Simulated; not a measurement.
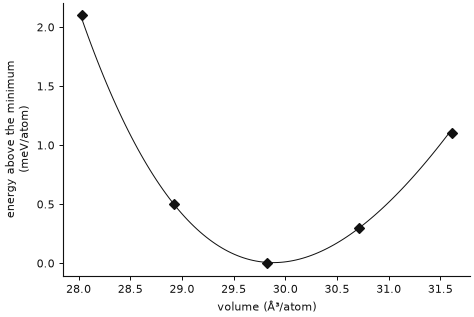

The figure shows the energy above the minimum against volume.

Calculation: third-order Birch-Murnaghan fit to density functional energies at scaled volumes of the given relaxed cell, shape and atoms relaxed at each volume (as far as symmetry leaves them free); energies count from the fitted minimum; plane waves with PAW datasets, Γ-centred k mesh. Level: PBE, no spin polarisation.

For which of these solids was it computed?
A. Ta, Im-3m (No. 229)
B. Se, P3_121 (No. 152)
C. Mo₂N, I4_1/amd (No. 141)

Answer. B, Se: energy above the minimum from 0.0 meV/atom to 2.1 meV/atom, V0 29.88 Å³/atom, B0 4.53 GPa. The others give: Ta, energy above the minimum from 0.0 meV/atom to 43.7 meV/atom, V0 18.28 Å³/atom, B0 194 GPa; Mo₂N, energy above the minimum from −0.1 meV/atom to 200.6 meV/atom, V0 12.11 Å³/atom, B0 290 GPa.

For Se, limits of the calculation: pressure derivative unusual; weakly bound, no dispersion correction.

Cost: 18 of the runs behind this took 1 s to 4.3 min of wall time each (median 34 s), on one thread of various Arm Neoverse and Intel Xeon processors. The hosts were shared, and the program was a development build.
